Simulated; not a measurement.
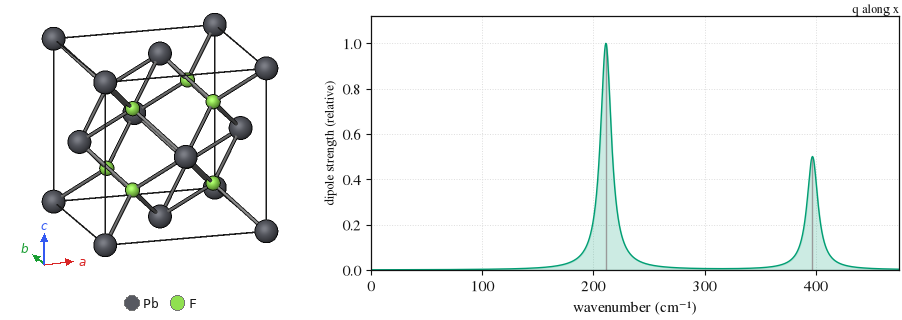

Caption: Polar optical modes, transverse and longitudinal, approaching the zone centre along x for PbF₂, space group Fm-3m (No. 225). Lines are broadened by Lorentzians of 12 cm⁻¹ full width; the spectrum is scaled to its strongest line. The conventional cell is drawn beside the plot.

The transverse (TO, twofold) lines lie at 211.3 and the longitudinal (LO) ones at 397.1 cm⁻¹, the same along x, y and z by the cubic symmetry.

Computed with an electronic-structure code: optical phonons of an insulator on the approach to the zone centre along x, y and z with the field of polar modes, imaginary frequencies are negative; plane waves with PAW datasets. Level: PBE with D3(BJ), no spin polarisation.

| setting | value |
| --- | --- |
| wave cutoff | 420 eV |
| k mesh | 8×8×8 |
| occupations | fixed |
| pressure | 22 GPa |

The given structure:
```cif
data_structure
_symmetry_space_group_name_H-M 'P 1'
_symmetry_Int_Tables_number 1
_cell_length_a 3.9487
_cell_length_b 3.9487
_cell_length_c 3.9487
_cell_angle_alpha 60.000
_cell_angle_beta 60.000
_cell_angle_gamma 60.000
_cell_volume 43.54
loop_
_atom_site_label
_atom_site_type_symbol
_atom_site_fract_x
_atom_site_fract_y
_atom_site_fract_z
_atom_site_occupancy
Pb1 Pb 0.00000 0.00000 0.00000 1
F1 F 0.25000 0.25000 0.25000 1
F2 F 0.75000 0.75000 0.75000 1
```

Input of the run:
```
crystal:
  lattice:
    - [0.0, 2.7921652286, 2.7921652286]
    - [2.7921652286, 0.0, 2.7921652286]
    - [2.7921652286, 2.7921652286, 0.0]
  atoms:
    - { symbol: Pb, position: [0.0, 0.0, 0.0] }
    - { symbol: F, position: [0.25, 0.25, 0.25] }
    - { symbol: F, position: [0.75, 0.75, 0.75] }
basis:
  ecutwfc: 420
kpoints:
  mp_grid: { grid: [8, 8, 8] }
hamiltonian:
  xc: pbe
  dispersion: d3bj
scf:
  occupations: { method: fixed }
output:
  eigenvalues: true
phonons:
  method: dfpt
  dielectric: true
  rigid_motions: translations
  eigenvectors: true
```

Run as:
```bash
dft run input.yaml --threads 1 --pin off --max-ram 1228MiB --backend cpu --events-out ev --progress --plain --runs-dir out
```

The PBE+D3(BJ) phonon run behind this took 80 s of wall time on one thread of Arm Neoverse N1, with a peak memory of 0.6 GiB. The host was shared, so the time is rough. The program was a development build.
